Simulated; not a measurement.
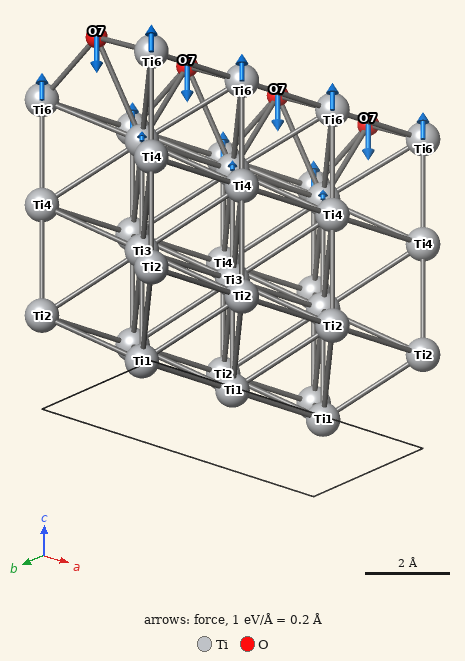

Starting geometry of a slab of composition Ti$_{6}$O (cut from the Fm-3m phase) with the computed forces as blue arrows. Style: ball-and-stick. Shown: the 3 × 1 repeat of the cell, outlined in the plane, without the vacuum, from a free direction.

Case: O put at a bridge Ti-Ti site. The slab is the (1 1 0) face of Ti with O on it. 3 atoms are held fixed.

Theory: DFT PBEsol, scalar-relativistic, plane waves, PAW.

Input file:
```yaml
crystal:
  lattice:
    - [2.8679135959, 0.0, 0.0]
    - [0.0, 4.0558423031, 0.0]
    - [0.0, 0.0, 26.1697839898]
  atoms:
    - { symbol: Ti, position: [0.5, 0.5, 0.3248020695] }
    - { symbol: Ti, position: [0.0, 0.0, 0.3795964385] }
    - { symbol: Ti, position: [0.5, 0.5, 0.4343908074] }
    - { symbol: Ti, position: [0.0, 0.0, 0.4894145414] }
    - { symbol: Ti, position: [0.5, 0.5, 0.5435313401] }
    - { symbol: Ti, position: [0.0, 0.0, 0.5938857323] }
    - { symbol: O, position: [0.0, 0.5, 0.6320977405] }
basis:
  ecutwfc: 420
kpoints:
  mp_grid: { grid: [10, 7, 1] }
hamiltonian:
  xc: pbesol
scf:
  occupations: { method: gaussian, width: 0.1 }
output:
  forces: true
  eigenvalues: true
  write_density: true
  write_potential: true
  elf: true
  volumetric_format: npy
relax:
  adjacent_minimum: "off"
  f_tol: 0.03
  max_steps: 70
  constraints: [{ sites: [0, 1, 2] }]
efield:
  axis: 3
  dipole_correction: true
  ramp_width: 0.04
```

Run as
```bash
dft run input.yaml --threads 2 --pin off --max-ram 5120MiB --backend cpu --events-out ev --progress --plain --runs-dir out
```

Q: What follows when this structure is relaxed?

A: It isn't relaxed: the largest force vector, on O7, is 4.67 eV/Å. The final displacements follow the starting forces only in part (cosine between the two patterns 0.83). The atom that moves furthest is O7 (0.78 Å along the normal (−c)). Largest moves by element: O 0.78 Å, Ti 0.06 Å. The cell stays as it was. Among the contacts that change: Ti5–O7 2.725 → 2.057 Å, Ti6–O7 2.261 → 2.035 Å, Ti4–Ti6 2.734 → 2.812 Å, Ti3–Ti5 2.856 → 2.915 Å. Bond angles that change, for instance: Ti6–O7–Ti6 127.5° → 170.6°, Ti5–O7–Ti5 63.5° → 88.4°, Ti5–O7–Ti6 67.9° → 86.6°. After 7 geometry steps the energy has fallen by 2.358 eV per cell of the calculation. Largest force component left free by the constraints: 4.7 eV/Å at the start, 0.0048 eV/Å at the end. Cost: 2 min on 2 threads of Intel(R) Xeon(R) Platinum 8488C (Sapphire Rapids), with other jobs on the host, peak memory 0.72 GiB.

Limits of the set-up: the periodic images lie only 2.9 Å apart, so the values are limited by the cell's size.
